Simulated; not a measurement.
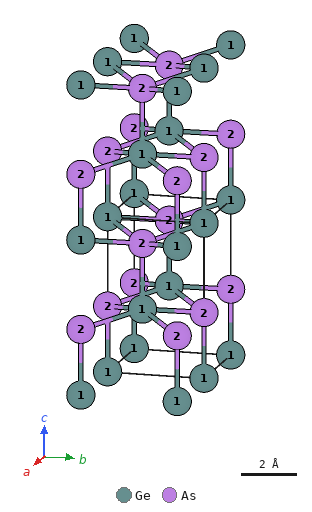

Starting structure of solid GeAs (a generated structure, set up in I4mm). Style: ball-and-stick. Shown: the conventional cell (2 times the calculation's cell), repeated 2 × 1 × 2 with one cell outlined, slightly off an axis. Lengths and directions refer to the drawn axes.

Case: P → As on all its sites, cell and atoms relaxed.

All numbers below come from an electronic-structure code, DFT PBEsol, scalar-relativistic, plane waves, PAW.

Input file:
```yaml
crystal:
  lattice:
    - [-1.8231046313, 1.8231046313, 2.9107674877]
    - [1.8231046313, -1.8231046313, 2.9107674877]
    - [1.8231046313, 1.8231046313, -2.9107674877]
  atoms:
    - { symbol: Ge, position: [0.0016674357, 0.0016674357, 0.0] }
    - { symbol: As, position: [0.4253325643, 0.4253325643, 0.0] }
basis:
  ecutwfc: 420
kpoints:
  mp_grid: { grid: [16, 16, 16] }
hamiltonian:
  xc: pbesol
scf:
  occupations: { method: gaussian, width: 0.1 }
output:
  forces: true
  stress: true
  eigenvalues: true
relax:
  adjacent_minimum: "off"
  f_tol: 0.01
  max_steps: 60
  cell: { stress_tol: 0.1 }
```

Run as
```bash
dft run input.yaml --threads 1 --pin off --max-ram 1331MiB --backend cpu --events-out ev --progress --plain --runs-dir out
```

Predict the outcome.

Answer. No atom moves by more than 0.005 Å relative to the cell. Cell: a = b 3.646 → 3.682 Å (+1.0 %), c 5.822 → 5.885 Å (+1.1 %). Volume +3.1 %. Near-neighbour distances that change, for instance: Ge1–As2 2.466 → 2.495 Å, Ge1–As2 (another image) 2.616 → 2.642 Å. The space group stays I4mm (No. 107). After 2 accepted moves (3 points after the start) the energy has fallen by 9.4 meV per cell of the calculation. Largest force component: 0.12 eV/Å at the start, 0.01 eV/Å at the end. The pressure goes from 2.57 to −0.01 GPa. At 1 point the geometry stayed and the basis and grid were re-selected for the new cell (energy shift of 0.2 meV per cell of the calculation at most each time). The run took about 2.1 core-minutes on a shared host.

The end point in the same view:

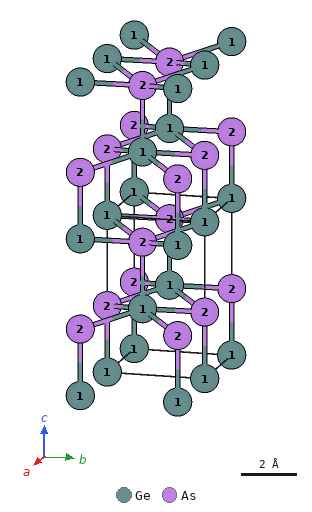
